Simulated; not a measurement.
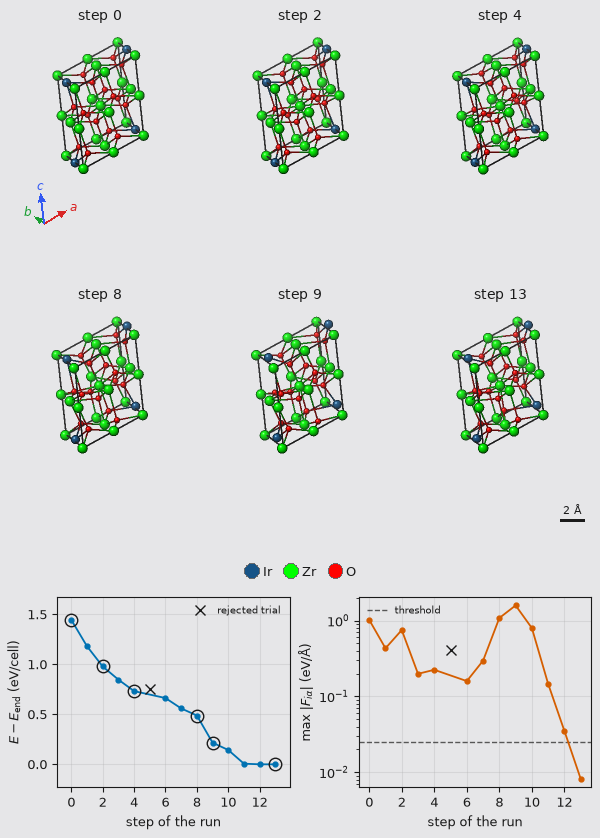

Frames of a relaxation of a defect cell of composition Zr$_{7}$IrO$_{16}$, marked on the history of the run. The picture is a ball-and-stick view of the cell of the calculation, reduced to other axes, seen slightly off an axis. Lengths and directions refer to the drawn axes.

Case: Ir on a Zr site (a), charge +0, atoms relaxed at the host's cell.

All numbers below come from an electronic-structure code, DFT PBE, scalar-relativistic, plane waves, PAW.

The input:
```yaml
crystal:
  lattice:
    - [-5.1158283576, -5.1158283576, 0.0]
    - [-5.1158283576, 0.0, -5.1158283576]
    - [0.0, -5.1158283576, -5.1158283576]
  atoms:
    - { symbol: Ir, position: [0.4942788419, 0.5094741313, -0.0063385373], spin: 2.0 }
    - { symbol: Zr, position: [1.0, 0.5, 0.0] }
    - { symbol: Zr, position: [0.5, 1.0, 0.0] }
    - { symbol: Zr, position: [1.0, 1.0, 0.0] }
    - { symbol: Zr, position: [0.5, 0.5, 0.5] }
    - { symbol: Zr, position: [1.0, 0.5, 0.5] }
    - { symbol: Zr, position: [0.5, 1.0, 0.5] }
    - { symbol: Zr, position: [1.0, 1.0, 0.5] }
    - { symbol: O, position: [0.367568701, 0.3917036848, 0.3790912164] }
    - { symbol: O, position: [0.875, 0.375, 0.375] }
    - { symbol: O, position: [0.375, 0.875, 0.375] }
    - { symbol: O, position: [0.875, 0.875, 0.375] }
    - { symbol: O, position: [0.371044686, 0.3894119904, 0.8600484346] }
    - { symbol: O, position: [0.8581022809, 0.3863626981, 0.8847540988] }
    - { symbol: O, position: [0.3730380651, 0.879010796, 0.8813730032] }
    - { symbol: O, position: [0.875, 0.875, 0.875] }
    - { symbol: O, position: [0.125, 0.125, 0.125] }
    - { symbol: O, position: [0.6245870598, 0.1311611343, 0.119612822] }
    - { symbol: O, position: [0.1341794254, 0.6178296908, 0.1179325429] }
    - { symbol: O, position: [0.6206464578, 0.6423717173, 0.1132825266] }
    - { symbol: O, position: [0.125, 0.125, 0.625] }
    - { symbol: O, position: [0.625, 0.125, 0.625] }
    - { symbol: O, position: [0.125, 0.625, 0.625] }
    - { symbol: O, position: [0.6357716021, 0.6323150765, 0.6189141142] }
  host:
    lattice:
      - [0.0, 2.5579141788, 2.5579141788]
      - [2.5579141788, 0.0, 2.5579141788]
      - [2.5579141788, 2.5579141788, 0.0]
    atoms:
      - { symbol: Zr, position: [0.0, 0.0, 0.0] }
      - { symbol: O, position: [0.25, 0.25, 0.25] }
      - { symbol: O, position: [0.75, 0.75, 0.75] }
basis:
  ecutwfc: 420
  xc_grid: 2
kpoints:
  mp_grid: { grid: [2, 2, 2], shift: [0.0, 0.0, 0.0] }
hamiltonian:
  xc: pbe
scf:
  occupations: { method: gaussian, width: 0.01 }
output:
  forces: true
  stress: false
  eigenvalues: true
  populations: true
  charged_corrections:
    defect_position: [0.5, 0.5, 0.0]
    epsilon: [[48.3206, 0.0, 0.0], [0.0, 48.3206, 0.0], [0.0, 0.0, 48.3206]]
  write_density: true
  write_potential: true
  elf: true
  volumetric_format: npy
magnetization:
  spin_polarized: true
relax:
  adjacent_minimum: "off"
  f_tol: 0.025
  max_steps: 45
```

Run as
```bash
dft run input.yaml --threads 4 --pin off --max-ram 10240MiB --backend cpu --events-out ev --progress --plain --runs-dir out
```

> Describe the path.

The largest move is that of O20, 0.45 Å roughly along [−3 1 1]. Largest moves by element: O 0.45 Å, Ir 0.30 Å, Zr 0.10 Å. The cell doesn't change. Near-neighbour distances that change, for instance: Ir1–O24 2.217 → 2.857 Å, Ir1–O20 2.239 → 2.848 Å, Zr8–O17 2.215 → 2.604 Å, Zr8–O21 2.215 → 2.591 Å. Bond angles that change, for instance: O9–Ir1–O13 112.7° → 138.6°, Ir1–O9–Zr5 111.4° → 128.1°, Zr3–O15–Zr7 109.9° → 97.2°. Over 12 accepted moves (13 points after the start) the energy falls by 1.446 eV per cell of the calculation. The largest force component goes from 1 to 0.0082 eV/Å. The line search rejected the trial step at point 5 of the run, counted from 0. The run took 85 s on 4 threads of Intel(R) Xeon(R) 6975P-C (Granite Rapids), with other jobs on the host, peak memory 1.3 GiB. From step 0 to 2: O24 moves most (0.19 Å), energy −0.466 eV per cell of the calculation. From step 2 to 4: O12 moves most (0.15 Å), energy −0.247 eV per cell of the calculation. From step 4 to 8: O atoms move most (0.28 Å), energy −0.244 eV per cell of the calculation. From step 8 to 9: Ir1 moves most (0.20 Å), energy −0.272 eV per cell of the calculation. From step 9 to 13: O20 moves most (0.23 Å), energy −0.217 eV per cell of the calculation.

Limits of the set-up: the periodic images lie only 7.2 Å apart, so the values are limited by the cell's size.
